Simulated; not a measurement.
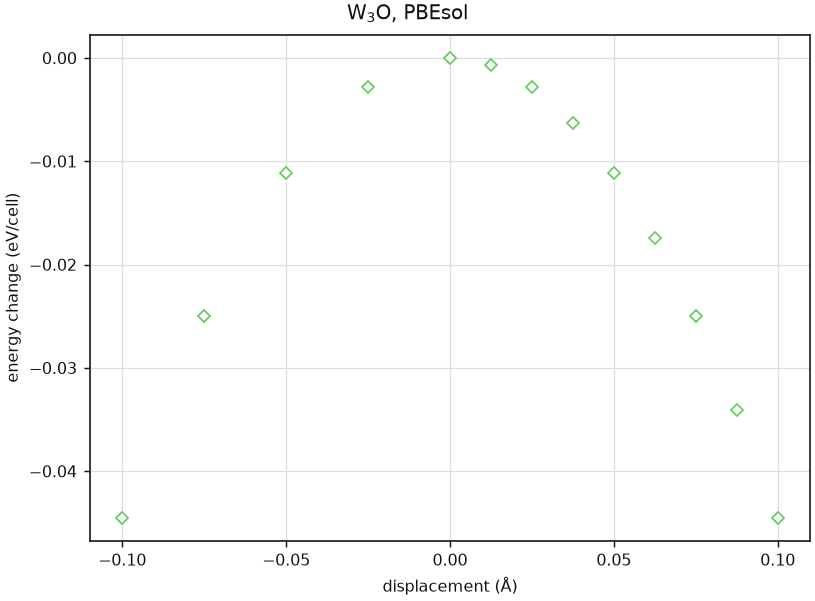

Plotted: energy change against displacement for W₃O, space group Pm-3n (No. 223).

Starting cell:
```xyz
8
Lattice="4.8313 0.0000 0.0000 0.0000 4.8313 0.0000 0.0000 0.0000 4.8313" Properties=species:S:1:pos:R:3 pbc="T T T"
W     2.4157    3.6235    0.0000
W     0.0000    2.4157    3.6235
W     1.2078    0.0000    2.4157
W     2.4157    1.2078    0.0000
W     0.0000    2.4157    1.2078
W     3.6235    0.0000    2.4157
O     2.4157    2.4157    2.4157
O     0.0000    0.0000    0.0000
```

Method: all atoms of one element of a crystal moved along a line, all else fixed, by plane-wave density functional theory with PAW datasets, free energies less that of the undisturbed cell, pressure positive in compression; scalar-relativistic. Level: PBEsol, no spin polarisation.

wave cutoff 420 eV; k mesh 8×8×8; occupations Gaussian; smearing width 0.15 eV; k shift (0, 0, 0) (mesh steps); start relaxed; moved element W; direction (0, 1, 0) (Cartesian unit vector).

The points at displacement −0.075, −0.025, 0.05 and 0.1 follow from computed ones by symmetry.

From this curve and the settings, what does the calculation give for the force along the direction (sum over moved atoms) and pressure at the same points?

The force along the direction (sum over moved atoms) rises from −0.89 eV/Å at displacement −0.1000 Å to 0.89 eV/Å at 0.1000 Å, and changes sign near 0.000 Å. The pressure goes from 0.040 GPa at displacement −0.1000 Å to 0.040 GPa at 0.1000 Å, not monotonically, with a low of −0.039 GPa at 0.0000 Å, and changes sign near −0.070 Å and 0.070 Å.

| displacement (Å) | force along the direction (sum over moved atoms) (eV/Å) | pressure (GPa) |
| --- | --- | --- |
| −0.1000 | −0.89 | 0.040 |
| −0.0750 | −0.67 | 0.005 |
| −0.0500 | −0.45 | −0.019 |
| −0.0250 | −0.22 | −0.034 |
| 0.0000 | 0.00 | −0.039 |
| 0.0125 | 0.11 | −0.038 |
| 0.0250 | 0.22 | −0.034 |
| 0.0375 | 0.33 | −0.028 |
| 0.0500 | 0.45 | −0.019 |
| 0.0625 | 0.56 | −0.008 |
| 0.0750 | 0.67 | 0.005 |
| 0.0875 | 0.78 | 0.021 |
| 0.1000 | 0.89 | 0.040 |

Limits of the calculation: no spin polarisation, a magnetic state may lie lower.

Run times: 9 of the runs behind this (PBEsol single point; inputs of 8 atoms) took 26 to 51 s of wall time each (median 40 s), on 2 threads of Intel Xeon at 2.5 GHz (Skylake/Cascade Lake). Launch command: `dft run input.yaml --threads 2 --pin off --max-ram 5120MiB --backend cpu --events-out ev --progress --plain --runs-dir out`. The hosts were shared with other jobs. The program was a development build.
